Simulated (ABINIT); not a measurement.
**Run report: AlGaN$_{2}$, geometry relaxation (part 4 of 4)**

AlGaN$_{2}$ (4 atoms in the cell); Kohn-Sham DFT of a periodic cell, PBEsol, JTH PAW PBE v2.0, no spin polarisation (ABINIT 10.8.3); cutoff 707.5 eV, 8×8×4 k-mesh, fermi-dirac of 0.05 eV. The structure derives from a Materials Project entry.

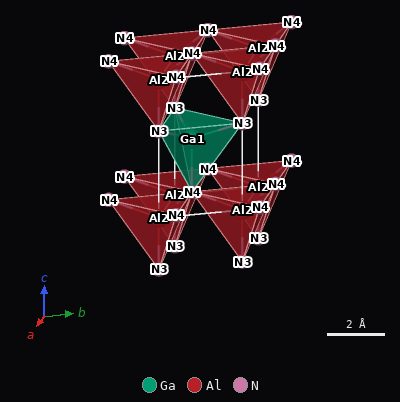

**Figure 1.** The geometry at step 3 of the log (polyhedral view of the cell of the calculation, seen slightly off an axis; polyhedra are completed across the faces of the cell; atoms are numbered from 1 in the order of the input).

Trajectory as extended XYZ (Å, eV, eV/Å), 7 frames, from step=0 to step=6:
```
4
Lattice="3.1453 0.0000 0.0000 -1.5726 2.7239 0.0000 0.0000 0.0000 5.0969" Properties=species:S:1:pos:R:3:forces:R:3 step=0 energy=-2756.32272
Ga    1.5726    0.9080    2.5340    0.0000   0.0000  -0.0154
Al    0.0000    0.0000    5.0931    0.0000   0.0000   0.0524
N     0.0000    0.0000    3.2017    0.0000   0.0000  -0.1470
N     1.5726    0.9080    0.5699    0.0000   0.0000   0.1100
4
Lattice="3.1489 0.0000 0.0000 -1.5744 2.7270 0.0000 0.0000 0.0000 5.1029" Properties=species:S:1:pos:R:3:forces:R:3 step=1 energy=-2756.32378
Ga    1.5744    0.9090    2.5369    0.0000   0.0000  -0.0075
Al    0.0000    0.0000    5.0997    0.0000   0.0000   0.0297
N     0.0000    0.0000    3.2039    0.0000   0.0000  -0.1059
N     1.5744    0.9090    0.5717    0.0000   0.0000   0.0837
4
Lattice="3.1519 0.0000 0.0000 -1.5760 2.7297 0.0000 0.0000 0.0000 5.1078" Properties=species:S:1:pos:R:3:forces:R:3 step=2 energy=-2756.32419
Ga    1.5760    0.9099    2.5391    0.0000   0.0000   0.0013
Al    0.0000    0.0000    5.1052    0.0000   0.0000   0.0051
N     0.0000    0.0000    3.2048    0.0000   0.0000  -0.0487
N     1.5760    0.9099    0.5740    0.0000   0.0000   0.0423
4
Lattice="3.1521 0.0000 0.0000 -1.5760 2.7298 0.0000 0.0000 0.0000 5.1076" Properties=species:S:1:pos:R:3:forces:R:3 step=3 energy=-2756.32425
Ga    1.5760    0.9099    2.5390    0.0000   0.0000   0.0030
Al    0.0000    0.0000    5.1051    0.0000   0.0000   0.0000
N     0.0000    0.0000    3.2038    0.0000   0.0000  -0.0278
N     1.5760    0.9099    0.5747    0.0000   0.0000   0.0248
4
Lattice="3.1517 0.0000 0.0000 -1.5759 2.7295 0.0000 0.0000 0.0000 5.1061" Properties=species:S:1:pos:R:3:forces:R:3 step=4 energy=-2756.32429
Ga    1.5759    0.9098    2.5384    0.0000   0.0000   0.0041
Al    0.0000    0.0000    5.1038    0.0000   0.0000  -0.0035
N     0.0000    0.0000    3.2017    0.0000   0.0000  -0.0004
N     1.5759    0.9098    0.5755    0.0000   0.0000  -0.0001
4
Lattice="3.1516 0.0000 0.0000 -1.5758 2.7294 0.0000 0.0000 0.0000 5.1057" Properties=species:S:1:pos:R:3:forces:R:3 step=5 energy=-2756.32429
Ga    1.5758    0.9098    2.5382    0.0000   0.0000   0.0031
Al    0.0000    0.0000    5.1034    0.0000   0.0000  -0.0019
N     0.0000    0.0000    3.2014    0.0000   0.0000   0.0000
N     1.5758    0.9098    0.5755    0.0000   0.0000  -0.0012
4
Lattice="3.1516 0.0000 0.0000 -1.5758 2.7294 0.0000 0.0000 0.0000 5.1056" Properties=species:S:1:pos:R:3:forces:R:3 step=6 energy=-2756.32429
Ga    1.5758    0.9098    2.5382    0.0000   0.0000   0.0021
Al    0.0000    0.0000    5.1032    0.0000   0.0000  -0.0006
N     0.0000    0.0000    3.2013    0.0000   0.0000  -0.0006
N     1.5758    0.9098    0.5754    0.0000   0.0000  -0.0009
```

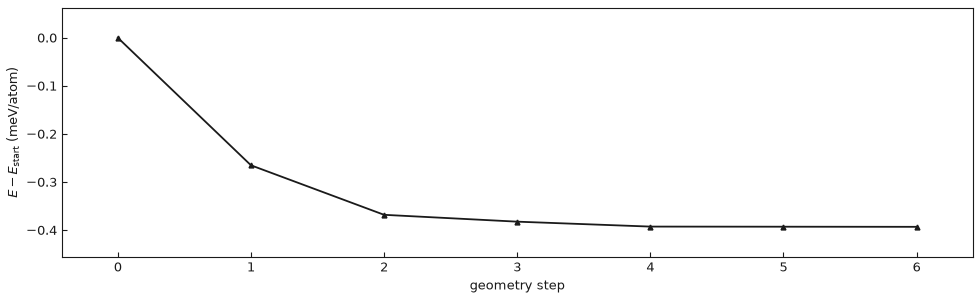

**Figure 2.** Progress of the relaxation, step by step (steps are counted from 0). The largest move relative to the cell is that of N3, 0.006 Å. Largest moves by element: N 0.006 Å, Al 0.001 Å. Ga stays in place. After 6 geometry steps the energy has fallen by 0.4 meV per atom. Largest force component: 0.15 eV/Å at the start, 0.0021 eV/Å at the end. (Atoms are counted from 1 in the order of the input.)

This output came from the following input.

Input:
```
# Pseudopotentials
pp_dirpath "./"
pseudos "Ga.GGA_PBE-JTH.xml, Al.GGA_PBE-JTH.xml, N.GGA_PBE-JTH.xml"

# Structure
acell 5.9437227819 5.9437227817 9.631733236
rprim
     1.0000000000     0.0000000000     0.0000000000
    -0.5000000000     0.8660254038     0.0000000000
     0.0000000000     0.0000000000     1.0000000000
ntypat 3
znucl 31 13 7
natom 4
typat 1 2 3 3
xred
     0.6666666667     0.3333333333     0.4971742100
     0.0000000000     0.0000000000     0.9992637700
     0.0000000000     0.0000000000     0.6281583900
     0.6666666667     0.3333333333     0.1118036400
chkprim 0
chksymtnons 0
tolsym 1.0e-6

# Plane-wave basis
ecut 26.0
pawecutdg 48.0
pawxcdev 0

# k points
kptopt 1
ngkpt 8 8 4
nshiftk 1
shiftk 0.0 0.0 0.0

# Exchange and correlation
ixc -116133

# Bands and occupations
nband 17
occopt 3
tsmear 0.05 eV

# SCF cycle
nstep 100
tolvrs 1.0e-9

# Output
iomode 3
prtwf 0
prtden 0
prteig 0
prtebands 0
enunit 2

# Relaxation
ionmov 2
ntime 60
tolmxf 5.0e-5
optcell 2
dilatmx 1.08
ecutsm 0.5
```

Run as:
```bash
abinit run.abi > log 2>&1
```

Results in brief:

- outcome: converged
- space group (tolerance 0.01 Å): P3m1 (156)
- electrons treated: 26
- free energy: −2756.3243 eV
- Fermi energy: 7.844 eV
- gap on the k-point mesh: 2.77 eV
- pressure: 0.00 GPa
- final volume: 43.92 Å³
- largest force (length of the vector) at the end: 0.002 eV/Å
- final cell: a = 3.152 Å, b = 3.152 Å, c = 5.106 Å, α = 90.00°, β = 90.00°, γ = 120.00°
- hardware: 1 thread of Arm Neoverse V1, 24 GiB of memory available, shared host
- wall time: 6 min
- peak memory: 0.17 GiB
